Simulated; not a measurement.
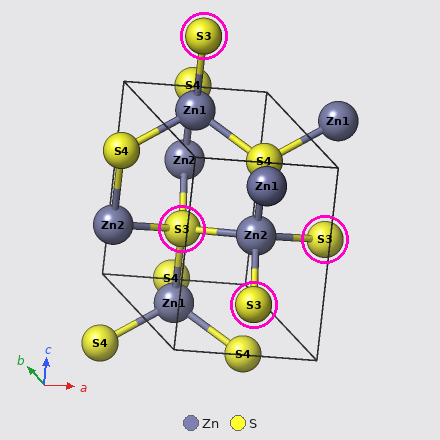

The system is ZnS (P6_3mc, No. 186; 4 atoms in the cell); the picture shows the reference structure. Atom S3 is moved over a plane while all other atoms and the cell stay fixed (its periodic images move with it) (x along [1 0 0], y along [1 2 0], z along [0 0 1] of the conventional cell). First axis: shift of S3 along x. Second axis: shift of S3 along y. The grid has 5 × 5 points; 11 points were computed and 8 follow by symmetry. At 6 points there is no value. Points are written as (first, second). Energies: eV per cell, counted from the lowest grid point. The reference cell is the one listed in the database, not relaxed at this level. These are results of DFT LDA, scalar-relativistic, plane waves, PAW, not measurements. Settings: cutoff 420 eV, k-mesh 12×12×6 in the order of the run's cell vectors, gaussian smearing 0.05 eV, no spin polarisation.

Its coordinates:

```xyz
4
Lattice="3.8110 0.0000 0.0000 -1.9055 3.3004 0.0000 0.0000 0.0000 6.2340" Properties=species:S:1:pos:R:3 pbc="T T T"
Zn    0.0000    2.2003    0.0000
Zn    1.9055    1.1001    3.1170
S     0.0000    2.2003    2.4001
S     1.9055    1.1001    5.5171
```

Range: shift of S3 along x from −0.30 to 0.30 Å; shift of S3 along y from −0.30 to 0.30 Å.

What will the energy surface look like?

The lowest grid point is at (0.00 Å, 0.00 Å). The highest grid point, (−0.30 Å, −0.30 Å), lies 0.93 eV above the lowest.

| shift of S3 along y ↓, shift of S3 along x → | −0.30 | −0.15 | 0.00 | 0.15 | 0.30 |
| --- | --- | --- | --- | --- | --- |
| 0.30 | 0.50 | 0.45 | 0.44 | 0.45 | 0.50 |
| 0.15 | 0.28 | – | – | – | 0.28 |
| 0.00 | 0.33 | 0.08 | 0.00 | 0.08 | 0.33 |
| −0.15 | 0.57 | – | – | – | 0.57 |
| −0.30 | 0.93 | 0.40 | 0.23 | 0.40 | 0.93 |

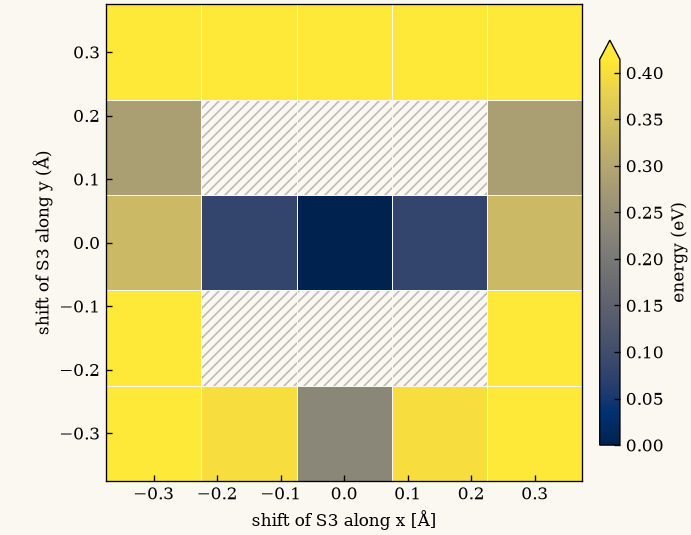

In the figure: one coloured cell a grid point, one colour for all values above the top of the scale, hatched blanks where no value was computed.
